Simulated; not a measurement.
## What a change does: single-point calculation on TiAl

System: TiAl (P4/mmm, 2 atoms in the cell).
Method of the first run: DFT PBE, scalar-relativistic, plane waves, PAW, no spin polarisation.

The structure derives from an entry of the Crystallography Open Database. Text and figures count atoms from 1; the logs count them from 0 in places.

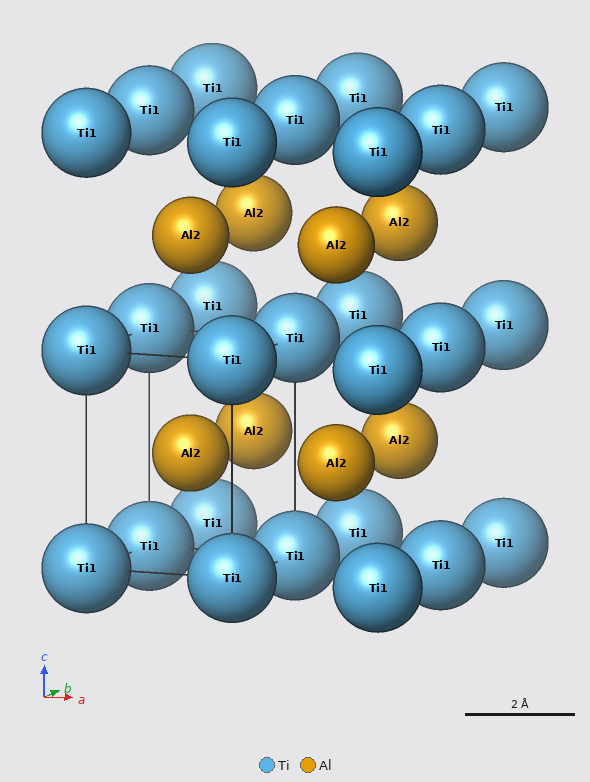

Figure 1. The structure as given in the input (spheres-only view of the cell of the calculation, repeated 2 × 2 × 2, seen slightly off an axis; atoms are numbered from 1 in the order of the input). An atom can appear more than once, as a periodic image.

**Input file, the first run**
```yaml
crystal:
  lattice:
    - [2.922419, 0.0, 0.0]
    - [0.0, 2.922419, 0.0]
    - [0.0, 0.0, 4.0591]
  atoms:
    - { symbol: Ti, position: [0.0, 0.0, 0.0] }
    - { symbol: Al, position: [0.5, 0.5, 0.5] }
basis:
  ecutwfc: 420
kpoints:
  mp_grid: { grid: [16, 16, 12] }
hamiltonian:
  xc: pbe
scf:
  occupations: { method: gaussian, width: 0.15 }
output:
  forces: true
  stress: true
  eigenvalues: true
```

Command:
```bash
dft run input.yaml --threads 1 --pin off --max-ram 2560MiB --backend cpu --events-out ev --progress --plain --runs-dir out
```

Hardware: 1 thread of Intel Xeon (Granite Rapids), 192 GiB of memory available, shared host.

**Output, shortened to warnings, some set-up lines, iterations and results (the first run)**
```
Basis set: ecut = 420 eV, 673 PW (Γ), exchange–correlation on 40×40×60 points (8 copies of the dense FFT grid, shifted against one another)
Symmetry: 16 space group operations
k-points: 315 of 3072
Initial density: superposition of atomic densities (neutral atoms: chi_scale 0, normalization atom), corrected by the library's trained network
[...]
SCF iter   1: F=—  HF=-3037.935745 eV  |F-HF|=—  |Δ(HF+E_count)|=         —  Δρ=2.83e-3  dr2=2.51e-3  ethr=1.77e-3  ⟨swp⟩=5.0  Hψ=18924  notcnv=0
SCF iter   2: F=—  HF=-3037.935666 eV  |F-HF|=—  |Δ(HF+E_count)|=   7.94e-5  Δρ=1.75e-3  dr2=1.25e-3  ethr=1.67e-5  ⟨swp⟩=1.1  Hψ=6335  notcnv=0
SCF iter   3: F=—  HF=-3037.935583 eV  |F-HF|=—  |Δ(HF+E_count)|=   8.24e-5  Δρ=1.14e-4  dr2=2.29e-6  ethr=8.34e-6  ⟨swp⟩=1.9  Hψ=4268  notcnv=0
SCF iter   4: F=—  HF=-3037.935641 eV  |F-HF|=—  |Δ(HF+E_count)|=   5.80e-5  Δρ=3.54e-5  dr2=2.97e-7  ethr=1.52e-8  ⟨swp⟩=2.1  Hψ=5659  notcnv=0
SCF iter   5: F=-3037.935641 eV  HF=-3037.935641 eV  |F-HF|=9.03e-9  |Δ(HF+E_count)|=  7.23e-10  Δρ=8.11e-6  dr2=2.07e-8  ethr=1.98e-9  ⟨swp⟩=2.1  Hψ=5063  notcnv=0
SCF iter   6: F=-3037.935641 eV  HF=-3037.935641 eV  |F-HF|=2.03e-10  |Δ(HF+E_count)|=   1.32e-9  Δρ=1.45e-6  dr2=5.10e-10  ethr=1.38e-10  ⟨swp⟩=2.0  Hψ=11763  notcnv=0
SCF 1 converged in 6 iterations: F = -3037.935641 eV  dr2 = 5.10e-10
SCF converged after 6 iterations
Free energy (F): -3037.935641 eV
Harris-Foulkes:  -3037.935641 eV  (|F-HF|=2.03e-10)
Internal energy: -3037.913950 eV  (E = F + TS)
E sigma→0 (E₀):  -3037.924796 eV
Entropy (-TS):   -0.021691 eV (-10.846 meV/atom)
Fermi energy:    10.161603 eV
--- Per-component energies (eV) ---
  E_band       = -177.879233
  E_kinetic    = 293.804509
  E_local      = -1099.162886  (includes V_loc(G=0)·N_el)
  E_nonlocal   = 18.853694
  E_hartree    = 466.841092
  E_xc         = -136.725513
  E_vxc        = -150.264805  (∫ρ·V_xc dr)
  E_paw        = -1515.187671  (= ΣΔE_a)
  E_vpaw       = -174.791326  (= ΣTr[D̂ρ^β])
  E_aug_tail   = 0.000111  (compensation charges beyond the density's cutoff)
  E_ewald      = -1066.337285
  E_smearing   = -0.021691  (= −TS)
  E_closure    = -0.000000  (closes the sum)
  Σ components = -3037.935641   (vs F -3037.935641, Δ=0.00e0)
--- Forces (eV/Å), atoms counted from 1 ---
  atom   1  Ti    -0.00000000     0.00000000     0.00000000
  atom   2  Al    -0.00000000    -0.00000000     0.00000000
  max |Σ_I F_I| component: 2.47e-31 eV/Å
--- Stress (GPa, compression-positive) ---
       -7.480634       0.000000       0.000000
        0.000000      -7.480634       0.000000
        0.000000       0.000000      -4.638943
  P = ⅓ Tr σ = -6.5334 GPa (-65.334 kbar)
```

For the second run the input was changed thus:
```diff
-    - [0.0, 0.0, 4.0591]
+    - [0.0, 0.0, 3.9982135]
```

How does the second run compare with the first run?

With the same functional and potentials, the second run lies 6.0 meV per atom lower. The pressure goes from −6.53 to −5.21 GPa. The volume per atom goes from 17.33 to 17.07 Å³. The number of SCF iterations is the same. The plane waves at Γ go from 673 to 657.

**Output, shortened to warnings, some set-up lines, iterations and results (the second run)**
```
Basis set: ecut = 420 eV, 657 PW (Γ), exchange–correlation on 40×40×54 points (8 copies of the dense FFT grid, shifted against one another)
Symmetry: 16 space group operations
k-points: 315 of 3072
Initial density: superposition of atomic densities (neutral atoms: chi_scale 0, normalization atom), corrected by the library's trained network
[...]
SCF iter   1: F=—  HF=-3037.948032 eV  |F-HF|=—  |Δ(HF+E_count)|=         —  Δρ=2.91e-3  dr2=3.69e-3  ethr=1.77e-3  ⟨swp⟩=5.0  Hψ=18877  notcnv=0
SCF iter   2: F=—  HF=-3037.947772 eV  |F-HF|=—  |Δ(HF+E_count)|=   2.60e-4  Δρ=1.90e-3  dr2=1.95e-3  ethr=2.46e-5  ⟨swp⟩=1.0  Hψ=6300  notcnv=0
SCF iter   3: F=—  HF=-3037.947520 eV  |F-HF|=—  |Δ(HF+E_count)|=   2.52e-4  Δρ=1.61e-4  dr2=5.39e-6  ethr=1.30e-5  ⟨swp⟩=1.9  Hψ=4236  notcnv=0
SCF iter   4: F=—  HF=-3037.947617 eV  |F-HF|=—  |Δ(HF+E_count)|=   9.70e-5  Δρ=5.06e-5  dr2=7.48e-7  ethr=3.59e-8  ⟨swp⟩=2.3  Hψ=5356  notcnv=0
SCF iter   5: F=-3037.947617 eV  HF=-3037.947617 eV  |F-HF|=1.12e-9  |Δ(HF+E_count)|=   8.92e-8  Δρ=9.05e-6  dr2=1.38e-8  ethr=4.99e-9  ⟨swp⟩=2.1  Hψ=5035  notcnv=0
SCF iter   6: F=-3037.947617 eV  HF=-3037.947617 eV  |F-HF|=3.82e-10  |Δ(HF+E_count)|=   3.11e-9  Δρ=1.84e-6  dr2=7.53e-10  ethr=9.19e-11  ⟨swp⟩=1.4  Hψ=11744  notcnv=0
SCF 1 converged in 6 iterations: F = -3037.947617 eV  dr2 = 7.53e-10
SCF converged after 6 iterations
Free energy (F): -3037.947617 eV
Harris-Foulkes:  -3037.947617 eV  (|F-HF|=3.82e-10)
Internal energy: -3037.926041 eV  (E = F + TS)
E sigma→0 (E₀):  -3037.936829 eV
Entropy (-TS):   -0.021576 eV (-10.788 meV/atom)
Fermi energy:    10.361524 eV
--- Per-component energies (eV) ---
  E_band       = -174.927447
  E_kinetic    = 294.381178
  E_local      = -1088.113187  (includes V_loc(G=0)·N_el)
  E_nonlocal   = 18.921961
  E_hartree    = 462.671338
  E_xc         = -136.950078
  E_vxc        = -150.562717  (∫ρ·V_xc dr)
  E_paw        = -1515.266866  (= ΣΔE_a)
  E_vpaw       = -174.896437  (= ΣTr[D̂ρ^β])
  E_aug_tail   = 0.000108  (compensation charges beyond the density's cutoff)
  E_ewald      = -1073.570497
  E_smearing   = -0.021576  (= −TS)
  E_closure    = -0.000000  (closes the sum)
  Σ components = -3037.947617   (vs F -3037.947617, Δ=0.00e0)
--- Forces (eV/Å), atoms counted from 1 ---
  atom   1  Ti    -0.00000000     0.00000000     0.00000000
  atom   2  Al    -0.00000000     0.00000000     0.00000000
  max |Σ_I F_I| component: 4.19e-31 eV/Å
--- Stress (GPa, compression-positive) ---
       -6.440615       0.000000       0.000000
        0.000000      -6.440615       0.000000
        0.000000       0.000000      -2.741075
  P = ⅓ Tr σ = -5.2074 GPa (-52.074 kbar)
```

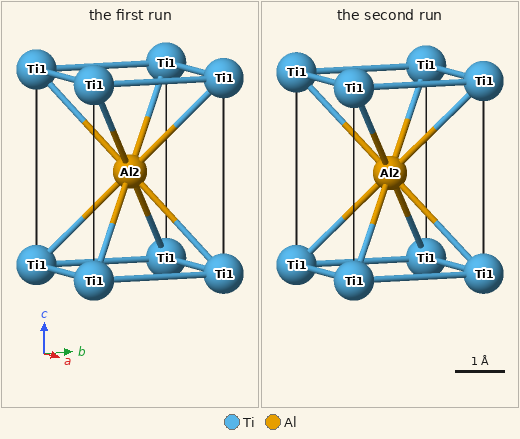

Figure 2. The two input geometries at one scale (ball-and-stick view of the cell of the calculation, seen slightly off an axis). The atoms keep their places relative to the cell (all moves are under 0.005 Å). Cell: a = b stay at 2.922 Å, c 4.059 → 3.998 Å (−1.5 %). Volume −1.5 %. Among the contacts that change: Ti1–Al2 2.896 → 2.875 Å.

**The two runs side by side**

| quantity | the first run | the second run |
| --- | --- | --- |
| outcome | converged | converged |
| free energy per atom (eV) | −1518.9678 | −1518.9738 |
| energy per atom, smearing taken to zero (eV) | −1518.9624 | −1518.9684 |
| gap on the mesh (eV) | 0.00 | 0.00 |
| pressure (GPa) | −6.53 | −5.21 |
| volume per atom (Å³) | 17.33 | 17.07 |
| largest force (eV/Å) | 0.000 | 0.000 |
| SCF iterations | 6 | 6 |
| irreducible k-points | 315 | 315 |
| plane waves at Γ | 673 | 657 |
| wall time (shared host) | 3.1 s | 3.1 s |

For the first run: The cell is under a tension of 6.5 GPa at this level, so it is not at its volume of zero pressure.
